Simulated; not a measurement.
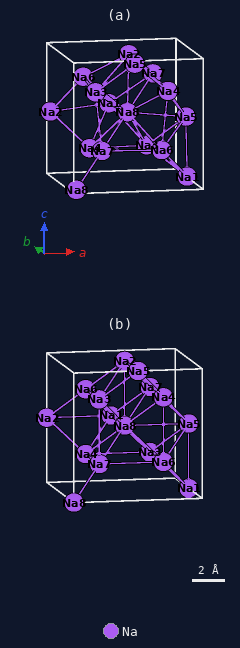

The structure of a crystal of Na (built on the database_220 type) before (top) and after (bottom) a relaxation, at one scale.

The picture is a ball-and-stick view of the conventional cell (2 times the calculation's cell), seen slightly off an axis. Lengths and directions refer to the drawn axes.

Case: structure listed in a database for this formula (I-43d, No. 220).

All numbers below come from an electronic-structure code, DFT PBE, scalar-relativistic, plane waves, PAW. Settings: plane-wave cutoff 420 eV; k-point mesh 6 × 6 × 6; occupations gaussian; smearing width 0.1 eV; no spin polarisation; cell and atoms relaxed; force threshold 0.01 eV/Å; at most 80 steps.

What changed between the two?

Answer. The energy falls by 5.7 meV per atom in 4 accepted moves (5 points after the start). The largest force component goes from 0.021 to 0.00023 eV/Å. The pressure goes from −0.14 to −0.01 GPa. The SCF was repeated once at an unchanged geometry on a basis and grid sized afresh for the cell, which shifted the energy by less than 0.05 meV per atom at most. The largest moves relative to the cell, 0.35 Å, are those of 8 atoms (Na1, Na2, Na3, Na4 and others). Na5 goes along [1 −1 1]. The drawn cell changes as follows: a = b = c 8.466 → 8.398 Å (−0.8 %); the volume changes by −2.4 %. Near-neighbour distances that change, for instance: Na1–Na2 3.843 → 4.192 Å, Na1–Na3 3.712 → 3.636 Å, Na1–Na6 3.666 → 3.636 Å. The space group, which depends on the tolerance, stays I-43d (No. 220).

Cost: the PBE cell relaxation behind this (8 atoms in its input) took 56 s of wall time on one thread (processor not recorded). The program was a development build.
